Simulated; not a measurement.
Input

```
crystal:
  lattice:
    - [6.5904780821, -1.979404129, 0.0]
    - [6.5904780821, 1.979404129, 0.0]
    - [-2.0624315687, 0.0, 6.6990869888]
  atoms:
    - { symbol: Zr, position: [0.89897747, 0.89897747, 0.78825002] }
    - { symbol: Zr, position: [0.80723488, 0.80723488, 0.21204798] }
    - { symbol: Zr, position: [0.19276512, 0.19276512, 0.78795202] }
    - { symbol: Zr, position: [0.10102253, 0.10102253, 0.21174998] }
    - { symbol: O, position: [0.94100373, 0.94100373, 0.12188958] }
    - { symbol: O, position: [0.35592178, 0.35592178, 0.79074856] }
    - { symbol: O, position: [0.8701711, 0.8701711, 0.49545385] }
    - { symbol: O, position: [0.73976128, 0.73976128, 0.85403221] }
    - { symbol: O, position: [0.26023872, 0.26023872, 0.14596779] }
    - { symbol: O, position: [0.1298289, 0.1298289, 0.50454615] }
    - { symbol: O, position: [0.64407822, 0.64407822, 0.20925144] }
    - { symbol: O, position: [0.05899627, 0.05899627, 0.87811042] }
hamiltonian:
  xc: pbe
  pseudopotentials: { kind: paw }
kpoints:
  mp_grid: { grid: [7, 7, 4] }
scf:
  occupations: { method: fermi_dirac, width: 0.05 }
output:
  forces: true
  stress: true
  eigenvalues: true
  write_density: true
  write_potential: true
  elf: true
  volumetric_format: npy
```

Launched as:

```sh
dft run input.yaml --threads 4 --pin off --max-ram 11264MiB --backend cpu --events-out ev --progress --plain --runs-dir out
```

Below, planes, directions and counts refer to the conventional cell (a = 13.18 Å, b = 3.96 Å, c = 7.01 Å, α = 90.00°, β = 107.11°, γ = 90.00°).

Space group C2/m; a structure from a database of computed crystals, not necessarily the ambient phase; computed pressure about 6 GPa in this cell.

Level of theory: Kohn-Sham DFT of a periodic cell, PBE, built-in PAW.

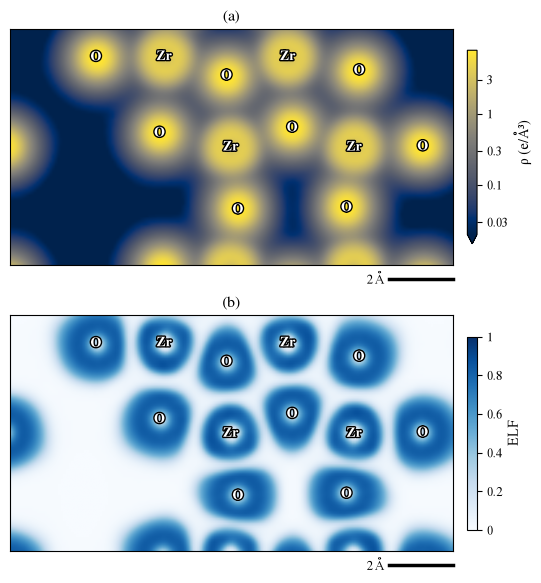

ZrO₂. (a) valence electron density; (b) electron localisation function on the (010) plane of the conventional cell.

In a PAW calculation such maps are meaningful between the atoms, not at the nuclei.

What do the fields say about this system?

Answer. The plane passes through Zr and O nuclei. Zr–O (1.91 Å): the density is about 1.1 e/Å³ at the midpoint; the ELF peaks at about 0.80 in the valence shell of O, 0.6 Å from its nucleus, and drops to about 0.30 between the two atoms (no localised pair shows between them). Zr–O (1.97 Å): the density is about 0.91 e/Å³ at the midpoint; the ELF peaks at about 0.85 in the valence shell of O, 0.6 Å from its nucleus, and drops to about 0.25 between the two atoms: no localised pair shows between them. Zr–O (2.02 Å): ρ at the midpoint is about 0.82 e/Å³; the ELF peaks at about 0.85 in the valence shell of O, 0.6 Å from its nucleus, and drops to about 0.25 between the two atoms; no shared electron pair shows on this line. Zr–O (2.04 Å): the density is about 0.77 e/Å³ at the midpoint; the ELF peaks at about 0.85 in the valence shell of O, 0.6 Å from its nucleus, and drops to about 0.20 between the two atoms: no shared electron pair shows on this line. Zr–O (2.14 Å): the density is about 0.61 e/Å³ at the midpoint; the ELF peaks at about 0.80 in the valence shell of O, 0.6 Å from its nucleus, and drops to about 0.20 between the two atoms; no shared electron pair shows on this line. Between the atoms the lowest density in this plane is 0.002 e/Å³. The features right at Zr lie inside the PAW spheres, where the map follows smoothed inner orbitals and isn't to be read closely.

Does the calculation give a band gap?

Answer. It is gapped, with a Kohn–Sham gap of 4.5 eV on the k-point mesh (the band edges may lie off the mesh, which would make the gap smaller).

Time and hardware: the PBE single point behind this (12 atoms in its input) took 11 s on 4 threads of Arm Neoverse V2, with a peak memory of 0.86 GiB. The host was shared, so the time is rough. The program was a development build.
